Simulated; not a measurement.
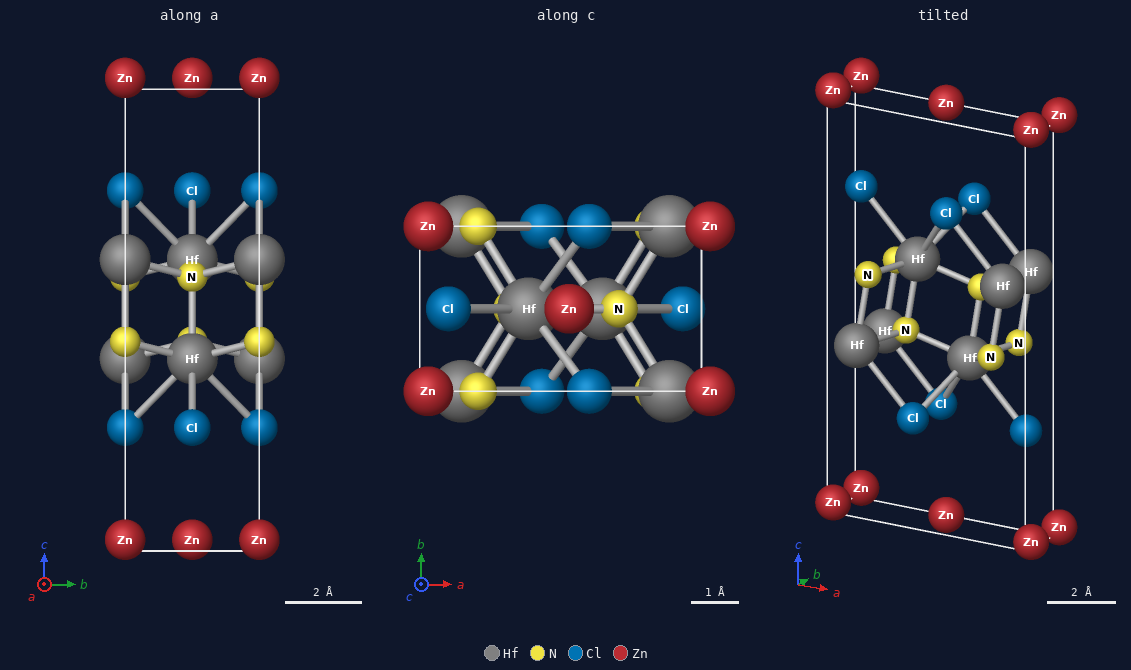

The image is a ball-and-stick drawing of a crystal, viewed along the a axis, along the c axis and slightly off an axis. Atoms at the boundary of the conventional unit cell (the box) are drawn once for each face, edge or corner they touch.

Cell dimensions are a = 6.153 Å, b = 3.551 Å, c = 12.381 Å, α = 90.00°, β = 99.39°, γ = 90.00°.

### What composition does the cell have?

Hf2ZnN2Cl2. The cell holds 4 Hf, 2 Zn, 4 N, 4 Cl, counting shared atoms by their share.

### State the lattice type.

Base-centred monoclinic.

### Which of the 230 space groups is it?

Cm (No. 8).

### How is N coordinated?

Four Hf in a distorted tetrahedral arrangement at about 2.1 to 2.2 Å.

### What is the coordination of Hf?

Four N and three Cl (about 2.1 to 2.2 Å to N, 2.7 Å to Cl). Some metal-metal contacts may not be counted.

Provenance: a structure based on an entry of the Materials Project. The geometry comes from a coarse first relaxation with DFT PBE+D3(BJ), scalar-relativistic, plane waves, PAW.

Cost: the PBE+D3(BJ) cell relaxation behind this (7 atoms in its input) took 4.8 min on 2 threads of Arm Neoverse V2, with a peak memory of 0.65 GiB. The host was shared, so the time is rough. The program was a development build.
